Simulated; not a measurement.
# Geometry relaxation, with input and output: C (part 1 of 3)

The run: geometry relaxation of C (slab, 18 atoms in the cell). Method and program: DFT PBEsol, scalar-relativistic, plane waves, PAW, no spin polarisation.

The structure derives from an entry of the Crystallography Open Database. It belongs to a series of runs on one base structure; here: (1 1 0) slab, atoms relaxed. Figures and captions count atoms from 1; the log counts them from 0 in places.

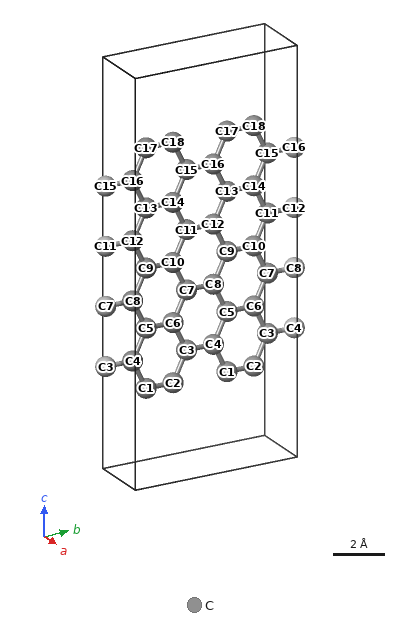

**Figure 1.** The starting structure (ball-and-stick view of the 1 × 2 repeat of the cell, with the vacuum cut short, seen slightly off an axis; neighbours outside the cell are drawn fainter; atoms are numbered from 1 in the order of the input). An atom can appear more than once, as a periodic image. Near neighbours in the periodic cell (some may lie outside the picture): C has 2 C at 1.42 Å; C has 3 C at 1.42 Å.

Summary

```csv
quantity,value
outcome,converged
electrons treated,72
free energy,−4431.3885 eV
"vacuum level above the Fermi level, top face",5.10 eV
"vacuum level above the Fermi level, bottom face",5.10 eV
Fermi energy,−0.072 eV
gap on the k-point mesh,0.06 eV
final volume,380.59 Å³
vacuum level above the Fermi level (upper face),5.10 eV
largest force (length of the vector) at the end,0.008 eV/Å
hardware,"2 threads of Arm Neoverse V2, 24 GiB of memory available, shared host"
wall time,8.6 min (CPU time 17 min)
peak memory,1.1 GiB
```

Remarks

Warnings of the run: the exchange-correlation potential is rough where the density is thin.

The input
```yaml
crystal:
  lattice:
    - [3.8680418282, 0.0, 0.0]
    - [-1.563126745, 3.9617361947, 0.0]
    - [0.0, 0.0, 24.835641012]
  atoms:
    - { symbol: C, position: [0.5000811939, 0.333360398, 0.3019853603] }
    - { symbol: C, position: [0.4999188061, 0.666639602, 0.3019853603] }
    - { symbol: C, position: [0.5000811939, 0.833360398, 0.3514890202] }
    - { symbol: C, position: [0.4999188061, 0.166639602, 0.3514890202] }
    - { symbol: C, position: [0.5000811939, 0.333360398, 0.4009926802] }
    - { symbol: C, position: [0.4999188061, 0.666639602, 0.4009926802] }
    - { symbol: C, position: [0.5000811939, 0.833360398, 0.4504963401] }
    - { symbol: C, position: [0.4999188061, 0.166639602, 0.4504963401] }
    - { symbol: C, position: [0.5000811939, 0.333360398, 0.5] }
    - { symbol: C, position: [0.4999188061, 0.666639602, 0.5] }
    - { symbol: C, position: [0.5000811939, 0.833360398, 0.5495036599] }
    - { symbol: C, position: [0.4999188061, 0.166639602, 0.5495036599] }
    - { symbol: C, position: [0.5000811939, 0.333360398, 0.5990073198] }
    - { symbol: C, position: [0.4999188061, 0.666639602, 0.5990073198] }
    - { symbol: C, position: [0.5000811939, 0.833360398, 0.6485109798] }
    - { symbol: C, position: [0.4999188061, 0.166639602, 0.6485109798] }
    - { symbol: C, position: [0.5000811939, 0.333360398, 0.6980146397] }
    - { symbol: C, position: [0.4999188061, 0.666639602, 0.6980146397] }
basis:
  ecutwfc: 420
kpoints:
  mp_grid: { grid: [10, 9, 1] }
hamiltonian:
  xc: pbesol
scf:
  occupations: { method: gaussian, width: 0.05 }
output:
  forces: true
  eigenvalues: true
  write_density: true
  write_potential: true
  elf: true
  volumetric_format: npy
relax:
  adjacent_minimum: "off"
  f_tol: 0.02
  max_steps: 60
efield:
  axis: 3
  dipole_correction: true
  ramp_width: 0.04
```

Launched with:
```bash
dft run input.yaml --threads 2 --pin off --max-ram 5120MiB --backend cpu --events-out ev --progress --plain --runs-dir out
```

Log
```
Engine: dft, aarch64-unknown-linux-gnu
Pseudopotentials: kind: paw
Pseudopotential: C, paw, valence charge 4, recommended cutoff 420 eV (normal), C.paw
Functional definition: PBEsol
  exchange = pbesol_x
  correlation = pbesol_c
Crystal: 18 atoms, lattice volume = 380.585 Å³
Basis set: ecut = 420 eV, 7479 PW (Γ), exchange–correlation on 54×60×360 points (8 copies of the dense FFT grid, shifted against one another)
Bands: 54, of which v1, the nominal top of the filled ones, is band 36 counted from 1 (35 counted from 0)
Symmetry: 2 space group operations
k-points: 46 of 90
Non-local potential: C, projectors of the file, l = 0: 2, l = 1: 2, l = 2: 1
PAW form: soft (Blöchl's): semilocal exchange-correlation on the pseudo side does not see the compensation charge
PAW frozen core: C, regenerated for the run's functional, and the local potential with it (the file was generated under x = pbe(κ = 0.804, μ = 0.2195149727645171), c = pbe(β = 0.06672455060314922))
PAW one-centre angular grid: C, 110 points (default); XC on 64 Gauss nodes
Initial density: superposition of atomic densities (neutral atoms: chi_scale 0, normalization atom), corrected by the library's trained network
Initial wavefunctions: pseudopotential atomic-orbital guess
Functional: x = pbesol(κ = 0.804, μ = 0.12345679012345678), c = pbesol(β = 0.046)
SCF iter   1: F=—  HF=-4429.390693 eV  |F-HF|=—  |Δ(HF+E_count)|=         —  Δρ=7.40e-3  dr2=1.56e-1  ethr=1.77e-3  p=0.000 e·Å  D=2.92e-14 V/Å  ΔV_dip=-0.00 eV  dr2_dipole=1.29e-8  V_vac-E_F(+/−)=6.33/6.33 eV  ⟨swp⟩=12.1  Hψ=16419  notcnv=0  defer=284
efield: sawtooth ramp at fractional position 0.9800 (placed from the atoms, in the widest stretch of the axis that holds none; the zero of the levels goes with the place), width 0.0400; the density the first Hamiltonian is built on has a dipole p = 0.000 e·Å; the dipole correction subtracts the counter field D = 2.92e-14 V/Å, which shifts the + side's vacuum level by -0.00 eV against the − side's; the planar-averaged density in the ramp window peaks in size at 1.4e-4 e/Å³
preconditioner: auto → LDOS  [metal: Δε(μ)=0.013 eV  Ē_g=13.748 eV  σ=0.050 eV  W_gap=0.14  n_scr=70 (ndim 8)  ℏωp=16.2 eV  f_vac=0.486  D(μ)=5.18/eV (n_scr^D=12)  β→1.0]
SCF iter   2: F=—  HF=-4429.378356 eV  |F-HF|=—  |Δ(HF+E_count)|=   1.23e-2  Δρ=2.67e-3  dr2=6.22e-2  ethr=2.17e-4  p=0.000 e·Å  D=4.14e-7 V/Å  ΔV_dip=-0.00 eV  dr2_dipole=2.58e-8  V_vac-E_F(+/−)=6.30/6.30 eV  ⟨swp⟩=2.4  Hψ=4467  notcnv=0  defer=501
SCF iter   3: F=—  HF=-4429.370325 eV  |F-HF|=—  |Δ(HF+E_count)|=   8.03e-3  Δρ=9.08e-4  dr2=5.73e-3  ethr=8.64e-5  p=0.000 e·Å  D=7.50e-7 V/Å  ΔV_dip=-0.00 eV  dr2_dipole=9.22e-9  V_vac-E_F(+/−)=6.31/6.31 eV  ⟨swp⟩=2.0  Hψ=3518  notcnv=0  defer=501
SCF iter   4: F=—  HF=-4429.369361 eV  |F-HF|=—  |Δ(HF+E_count)|=   9.64e-4  Δρ=4.81e-4  dr2=2.00e-3  ethr=7.95e-6  p=0.000 e·Å  D=6.15e-7 V/Å  ΔV_dip=-0.00 eV  dr2_dipole=1.47e-9  V_vac-E_F(+/−)=6.34/6.34 eV  ⟨swp⟩=2.0  Hψ=3465  notcnv=0  defer=501
SCF iter   5: F=—  HF=-4429.369272 eV  |F-HF|=—  |Δ(HF+E_count)|=   8.93e-5  Δρ=2.89e-4  dr2=9.16e-4  ethr=2.78e-6  p=0.000 e·Å  D=2.10e-7 V/Å  ΔV_dip=-0.00 eV  dr2_dipole=3.68e-12  V_vac-E_F(+/−)=6.36/6.36 eV  ⟨swp⟩=2.5  Hψ=3455  notcnv=0  defer=501
SCF iter   6: F=—  HF=-4429.369191 eV  |F-HF|=—  |Δ(HF+E_count)|=   8.04e-5  Δρ=8.01e-5  dr2=7.95e-5  ethr=1.27e-6  p=0.000 e·Å  D=6.44e-8 V/Å  ΔV_dip=-0.00 eV  dr2_dipole=1.87e-13  V_vac-E_F(+/−)=6.37/6.37 eV  ⟨swp⟩=2.4  Hψ=3308  notcnv=0  defer=501
iter 7 did not close the SCF: its close was put off until two iterations running show no level that it waits for move by more than its bar (scf_convergence_deferred on its scf_iter line)
SCF iter   7: F=-4429.369185 eV  HF=-4429.369187 eV  |F-HF|=1.91e-6  |Δ(HF+E_count)|=   4.13e-6  Δρ=2.27e-5  dr2=4.76e-6  ethr=1.39e-8  p=-0.000 e·Å  D=-1.79e-8 V/Å  ΔV_dip=0.00 eV  dr2_dipole=4.32e-13  V_vac-E_F(+/−)=6.37/6.37 eV  ⟨swp⟩=29.3  Hψ=28045  notcnv=0
iter 8 did not close the SCF: its close was put off until two iterations running show no level that it waits for move by more than its bar (scf_convergence_deferred on its scf_iter line)
SCF iter   8: F=-4429.369189 eV  HF=-4429.369188 eV  |F-HF|=1.87e-7  |Δ(HF+E_count)|=   1.37e-6  Δρ=5.40e-6  dr2=1.61e-7  ethr=6.61e-9  p=-0.000 e·Å  D=-2.67e-8 V/Å  ΔV_dip=0.00 eV  dr2_dipole=2.15e-12  V_vac-E_F(+/−)=6.37/6.37 eV  ⟨swp⟩=16.0  Hψ=19667  notcnv=0
SCF iter   9: F=-4429.369189 eV  HF=-4429.369189 eV  |F-HF|=3.65e-8  |Δ(HF+E_count)|=   2.32e-7  Δρ=1.79e-6  dr2=1.25e-8  ethr=2.24e-10  p=-0.000 e·Å  D=-1.13e-8 V/Å  ΔV_dip=0.00 eV  dr2_dipole=6.66e-15  V_vac-E_F(+/−)=6.37/6.37 eV  ⟨swp⟩=11.5  Hψ=17356  notcnv=0
SCF 1 converged in 9 iterations: F = -4429.369189 eV  dr2 = 1.25e-8
  greatest PAW one-centre occupation: 0.674 electrons in one spin orbital (limit 2), on the C atom at site 5 (counted from 0), in its partial waves of l = 0
relax step   1: F+E_penalty+E_count = -4429.36918875 eV  Δ(F+E_penalty+E_count) = +0.000e0 eV  max|allowed force component| = 6.772e0 eV/Å  Δτ_max = 0.0000 Å  (9 SCF iters, dr2 threshold 1.00e-5 eV, accepted)
Initial density: handed on by an earlier stage of this run
Initial wavefunctions: those handed on with the density
iter 1 solved again at ethr=7.59e-4 eV; its pass at ethr=3.10e-3 eV (dr2=5.47e-1 eV) is discarded
SCF iter   1: F=—  HF=-4431.167120 eV  |F-HF|=—  |Δ(HF+E_count)|=         —  Δρ=1.16e-2  dr2=5.39e-1  ethr=7.59e-4  p=-0.000 e·Å  D=-1.13e-8 V/Å  ΔV_dip=0.00 eV  dr2_dipole=4.30e-12  V_vac-E_F(+/−)=5.89/5.89 eV  ⟨swp⟩=1.0  Hψ=8878  notcnv=0  defer=508
efield: sawtooth ramp at fractional position 0.9800 (handed on by an earlier solve), width 0.0400; the density the first Hamiltonian is built on has a dipole p = -0.000 e·Å; the dipole correction subtracts the counter field D = -1.13e-8 V/Å, which shifts the + side's vacuum level by +0.00 eV against the − side's; the planar-averaged density in the ramp window peaks in size at 8.1e-8 e/Å³
preconditioner: auto → LDOS  [insulator: Δε(μ)=0.076 eV  Ē_g=14.050 eV  σ=0.050 eV  W_gap=0.69  n_scr=70 (ndim 8)  ℏωp=16.2 eV  f_vac=0.493  D(μ)=1.34/eV (n_scr^D=6)  ε∞_Penn≈2.3  β→1.0]
SCF iter   2: F=—  HF=-4431.105723 eV  |F-HF|=—  |Δ(HF+E_count)|=   6.14e-2  Δρ=8.54e-3  dr2=3.97e-1  ethr=7.49e-4  p=0.000 e·Å  D=4.91e-7 V/Å  ΔV_dip=-0.00 eV  dr2_dipole=8.75e-11  V_vac-E_F(+/−)=5.47/5.47 eV  ⟨swp⟩=3.0  Hψ=4199  notcnv=0  defer=508
SCF iter   3: F=—  HF=-4430.972247 eV  |F-HF|=—  |Δ(HF+E_count)|=   1.33e-1  Δρ=1.06e-3  dr2=6.27e-3  ethr=5.51e-4  p=-0.000 e·Å  D=-7.57e-8 V/Å  ΔV_dip=0.00 eV  dr2_dipole=3.49e-11  V_vac-E_F(+/−)=5.61/5.61 eV  ⟨swp⟩=2.1  Hψ=4309  notcnv=0  defer=525
SCF iter   4: F=—  HF=-4430.971412 eV  |F-HF|=—  |Δ(HF+E_count)|=   8.35e-4  Δρ=3.85e-4  dr2=2.24e-3  ethr=8.72e-6  p=-0.000 e·Å  D=-9.17e-9 V/Å  ΔV_dip=0.00 eV  dr2_dipole=8.01e-11  V_vac-E_F(+/−)=5.57/5.57 eV  ⟨swp⟩=2.0  Hψ=3572  notcnv=0  defer=525
SCF iter   5: F=—  HF=-4430.971366 eV  |F-HF|=—  |Δ(HF+E_count)|=   4.60e-5  Δρ=2.15e-4  dr2=3.60e-4  ethr=3.11e-6  p=0.000 e·Å  D=1.30e-7 V/Å  ΔV_dip=-0.00 eV  dr2_dipole=2.64e-11  V_vac-E_F(+/−)=5.55/5.55 eV  ⟨swp⟩=2.0  Hψ=2910  notcnv=0  defer=525
SCF iter   6: F=-4430.971350 eV  HF=-4430.971348 eV  |F-HF|=1.98e-6  |Δ(HF+E_count)|=   1.83e-5  Δρ=5.47e-5  dr2=2.47e-5  ethr=1.39e-7  p=0.000 e·Å  D=1.20e-7 V/Å  ΔV_dip=-0.00 eV  dr2_dipole=1.83e-11  V_vac-E_F(+/−)=5.54/5.54 eV  ⟨swp⟩=24.4  Hψ=28315  notcnv=0
SCF 2 converged in 6 iterations: F = -4430.971350 eV  dr2 = 2.47e-5
relax step   2: F+E_penalty+E_count = -4430.97134982 eV  Δ(F+E_penalty+E_count) = -1.602e0 eV  max|allowed force component| = 3.636e0 eV/Å  Δτ_max = 0.0744 Å  (6 SCF iters, dr2 threshold 1.00e-4 eV, accepted)
iter 1 solved again at ethr=1.53e-3 eV; its pass at ethr=3.10e-3 eV (dr2=1.10e0 eV) is discarded
SCF iter   1: F=—  HF=-4431.422280 eV  |F-HF|=—  |Δ(HF+E_count)|=         —  Δρ=1.87e-2  dr2=1.10e0  ethr=1.53e-3  p=0.000 e·Å  D=1.20e-7 V/Å  ΔV_dip=-0.00 eV  dr2_dipole=1.66e-10  V_vac-E_F(+/−)=5.45/5.45 eV  ⟨swp⟩=1.0  Hψ=9652  notcnv=0  defer=490
efield: sawtooth ramp at fractional position 0.9800 (handed on by an earlier solve), width 0.0400; the density the first Hamiltonian is built on has a dipole p = 0.000 e·Å; the dipole correction subtracts the counter field D = 1.20e-7 V/Å, which shifts the + side's vacuum level by -0.00 eV against the − side's; the planar-averaged density in the ramp window peaks in size at 3.3e-7 e/Å³
preconditioner: auto → LDOS  [insulator: Δε(μ)=0.065 eV  Ē_g=14.368 eV  σ=0.050 eV  W_gap=0.64  n_scr=70 (ndim 8)  ℏωp=16.2 eV  f_vac=0.504  D(μ)=0.33/eV (n_scr^D=2)  ε∞_Penn≈2.3  β→1.0]
SCF iter   2: F=—  HF=-4431.369950 eV  |F-HF|=—  |Δ(HF+E_count)|=   5.23e-2  Δρ=1.27e-2  dr2=1.07e0  ethr=1.52e-3  p=-0.000 e·Å  D=-2.73e-6 V/Å  ΔV_dip=0.00 eV  dr2_dipole=1.18e-9  V_vac-E_F(+/−)=4.63/4.63 eV  ⟨swp⟩=3.0  Hψ=4215  notcnv=0  defer=490
SCF iter   3: F=—  HF=-4431.028967 eV  |F-HF|=—  |Δ(HF+E_count)|=   3.41e-1  Δρ=2.13e-3  dr2=7.44e-2  ethr=1.48e-3  p=0.000 e·Å  D=2.25e-6 V/Å  ΔV_dip=-0.00 eV  dr2_dipole=6.05e-10  V_vac-E_F(+/−)=4.98/4.98 eV  ⟨swp⟩=2.0  Hψ=4449  notcnv=0  defer=542
SCF iter   4: F=—  HF=-4431.017156 eV  |F-HF|=—  |Δ(HF+E_count)|=   1.18e-2  Δρ=7.46e-4  dr2=2.47e-3  ethr=1.03e-4  p=-0.000 e·Å  D=-1.92e-6 V/Å  ΔV_dip=0.00 eV  dr2_dipole=8.12e-11  V_vac-E_F(+/−)=5.11/5.11 eV  ⟨swp⟩=2.0  Hψ=3150  notcnv=0  defer=549
SCF iter   5: F=—  HF=-4431.016793 eV  |F-HF|=—  |Δ(HF+E_count)|=   3.63e-4  Δρ=1.87e-4  dr2=7.58e-5  ethr=3.43e-6  p=-0.000 e·Å  D=-4.56e-7 V/Å  ΔV_dip=0.00 eV  dr2_dipole=1.46e-11  V_vac-E_F(+/−)=5.09/5.09 eV  ⟨swp⟩=2.0  Hψ=4061  notcnv=0  defer=544
SCF iter   6: F=-4431.016797 eV  HF=-4431.016798 eV  |F-HF|=9.31e-7  |Δ(HF+E_count)|=   5.43e-6  Δρ=4.07e-5  dr2=4.05e-6  ethr=1.05e-7  p=0.000 e·Å  D=1.24e-7 V/Å  ΔV_dip=-0.00 eV  dr2_dipole=4.52e-13  V_vac-E_F(+/−)=5.08/5.08 eV  ⟨swp⟩=25.7  Hψ=29565  notcnv=0
SCF 3 converged in 6 iterations: F = -4431.016797 eV  dr2 = 4.05e-6
  greatest PAW one-centre occupation: 0.707 electrons in one spin orbital (limit 2), on the C atom at site 17 (counted from 0), in its partial waves of l = 0
relax step   3: F+E_penalty+E_count = -4431.01679713 eV  Δ(F+E_penalty+E_count) = -4.545e-2 eV  max|allowed force component| = 5.506e0 eV/Å  Δτ_max = 0.1159 Å  (6 SCF iters, dr2 threshold 1.00e-4 eV, accepted)
iter 1 solved again at ethr=1.42e-3 eV; its pass at ethr=3.10e-3 eV (dr2=1.02e0 eV) is discarded
SCF iter   1: F=—  HF=-4431.457834 eV  |F-HF|=—  |Δ(HF+E_count)|=         —  Δρ=1.89e-2  dr2=1.00e0  ethr=1.42e-3  p=0.000 e·Å  D=1.24e-7 V/Å  ΔV_dip=-0.00 eV  dr2_dipole=1.51e-10  V_vac-E_F(+/−)=5.19/5.19 eV  ⟨swp⟩=1.0  Hψ=9726  notcnv=0  defer=475
efield: sawtooth ramp at fractional position 0.9800 (handed on by an earlier solve), width 0.0400; the density the first Hamiltonian is built on has a dipole p = 0.000 e·Å; the dipole correction subtracts the counter field D = 1.24e-7 V/Å, which shifts the + side's vacuum level by -0.00 eV against the − side's; the planar-averaged density in the ramp window peaks in size at 1.3e-7 e/Å³
preconditioner: auto → LDOS  [metal: Δε(μ)=0.008 eV  Ē_g=13.760 eV  σ=0.050 eV  W_gap=0.09  n_scr=70 (ndim 8)  ℏωp=16.2 eV  f_vac=0.496  D(μ)=2.64/eV (n_scr^D=8)  β→1.0]
SCF iter   2: F=—  HF=-4431.301703 eV  |F-HF|=—  |Δ(HF+E_count)|=   1.56e-1  Δρ=1.03e-2  dr2=6.23e-1  ethr=1.39e-3  p=-0.000 e·Å  D=-3.70e-7 V/Å  ΔV_dip=0.00 eV  dr2_dipole=4.35e-9  V_vac-E_F(+/−)=5.38/5.38 eV  ⟨swp⟩=3.0  Hψ=4175  notcnv=0  defer=476
SCF iter   3: F=—  HF=-4431.085415 eV  |F-HF|=—  |Δ(HF+E_count)|=   2.16e-1  Δρ=1.54e-3  dr2=1.62e-2  ethr=8.66e-4  p=0.000 e·Å  D=7.85e-7 V/Å  ΔV_dip=-0.00 eV  dr2_dipole=1.06e-12  V_vac-E_F(+/−)=5.30/5.30 eV  ⟨swp⟩=2.0  Hψ=4496  notcnv=0  defer=525
SCF iter   4: F=—  HF=-4431.082095 eV  |F-HF|=—  |Δ(HF+E_count)|=   3.32e-3  Δρ=4.43e-4  dr2=1.60e-3  ethr=2.25e-5  p=0.000 e·Å  D=5.94e-7 V/Å  ΔV_dip=-0.00 eV  dr2_dipole=3.26e-10  V_vac-E_F(+/−)=5.32/5.32 eV  ⟨swp⟩=2.0  Hψ=3510  notcnv=0  defer=526
SCF iter   5: F=—  HF=-4431.081907 eV  |F-HF|=—  |Δ(HF+E_count)|=   1.88e-4  Δρ=1.58e-4  dr2=1.63e-4  ethr=2.22e-6  p=0.000 e·Å  D=2.94e-7 V/Å  ΔV_dip=-0.00 eV  dr2_dipole=1.74e-10  V_vac-E_F(+/−)=5.33/5.33 eV  ⟨swp⟩=2.0  Hψ=3431  notcnv=0  defer=526
SCF iter   6: F=-4431.081910 eV  HF=-4431.081912 eV  |F-HF|=1.17e-6  |Δ(HF+E_count)|=   4.65e-6  Δρ=4.78e-5  dr2=1.98e-5  ethr=1.39e-7  p=0.000 e·Å  D=4.89e-8 V/Å  ΔV_dip=-0.00 eV  dr2_dipole=6.11e-11  V_vac-E_F(+/−)=5.34/5.34 eV  ⟨swp⟩=23.4  Hψ=26411  notcnv=0
SCF 4 converged in 6 iterations: F = -4431.081910 eV  dr2 = 1.98e-5
  greatest PAW one-centre occupation: 0.673 electrons in one spin orbital (limit 2), on the C atom at site 3 (counted from 0), in its partial waves of l = 0
relax step   4: F+E_penalty+E_count = -4431.08191037 eV  Δ(F+E_penalty+E_count) = -6.511e-2 eV  max|allowed force component| = 3.195e0 eV/Å  Δτ_max = 0.1193 Å  (6 SCF iters, dr2 threshold 1.00e-4 eV, accepted)
iter 1 solved again at ethr=2.96e-4 eV; its pass at ethr=3.10e-3 eV (dr2=2.13e-1 eV) is discarded
```
